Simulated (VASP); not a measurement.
## Electronic structure of Ge (slab) in real space

```cif
data_structure
_symmetry_space_group_name_H-M 'P 1'
_symmetry_Int_Tables_number 1
_cell_length_a 4.0007
_cell_length_b 8.0014
_cell_length_c 20.4434
_cell_angle_alpha 90.000
_cell_angle_beta 90.000
_cell_angle_gamma 90.000
_cell_volume 654.41
loop_
_atom_site_label
_atom_site_type_symbol
_atom_site_fract_x
_atom_site_fract_y
_atom_site_fract_z
_atom_site_occupancy
Ge1 Ge 0.50000 0.41386 0.42968 1
Ge2 Ge 0.00000 0.24761 0.45413 1
Ge3 Ge 0.00000 0.00580 0.53197 1
Ge4 Ge 0.50000 0.03947 0.60693 1
Ge5 Ge 0.50000 0.71053 0.39307 1
Ge6 Ge 0.00000 0.74420 0.46803 1
Ge7 Ge 0.00000 0.50239 0.54587 1
Ge8 Ge 0.50000 0.33614 0.57032 1
```

Theory: Kohn-Sham DFT of a periodic cell, PBEsol, VASP PAW PBE potentials, recommended (VASP 6.6.1).

Core electrons are frozen (PAW), and the valence fields are smoothed inside the atomic spheres.

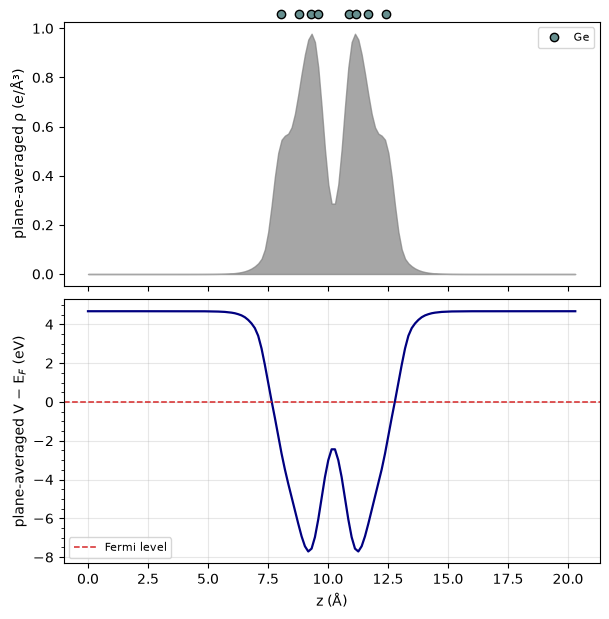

Figure 1. Plane average of the electrostatic potential (local pseudopotential plus Hartree) felt by an electron and of the valence charge density (pseudo) across the slab. Circles mark the heights of the atoms.

### How far above the Fermi level of the calculation is the vacuum level?

4.7 eV.

### How thick is the slab, and how wide the vacuum?

The outermost nuclei are 4.4 Å apart, in 6 atomic planes; the rest of the cell's height, 16.1 Å, is vacuum.

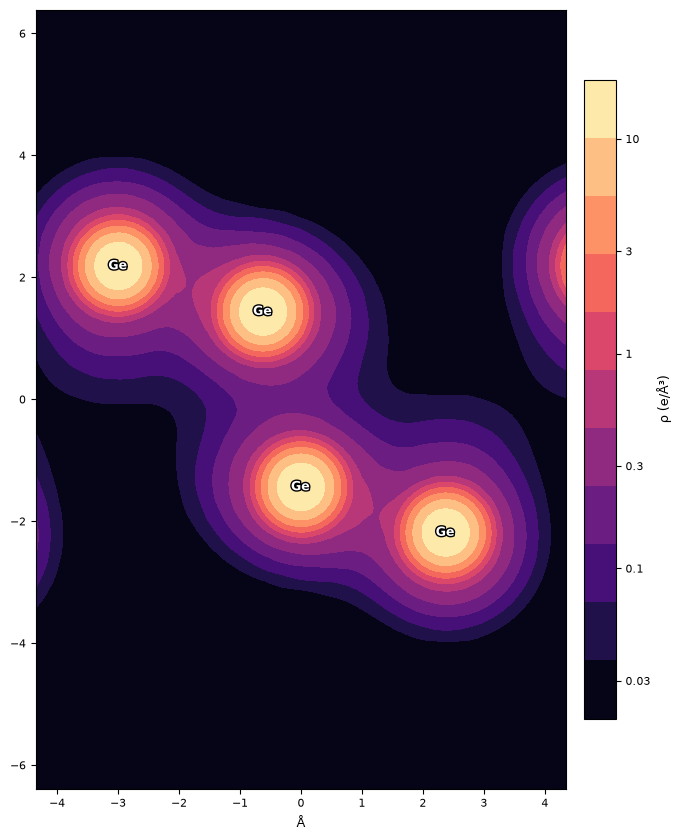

Figure 2. Valence charge density (pseudo) on the (100) plane of the calculation cell, a cut from vacuum to vacuum.

### What do the fields say about this system?

- Atoms in the plane: Ge.
- Ge–Ge (2.49 Å): ρ is about 0.45 e/Å³ halfway.
- The density dies away to nearly zero in the vacuum.

Cost: the VASP run behind this needed 4.5 min (wall time) on 8 MPI ranks of Intel Xeon Platinum 8488C (Sapphire Rapids). Launch command: `mpirun -np 8 vasp_std > vasp.out`. The host was shared, so the time is rough.
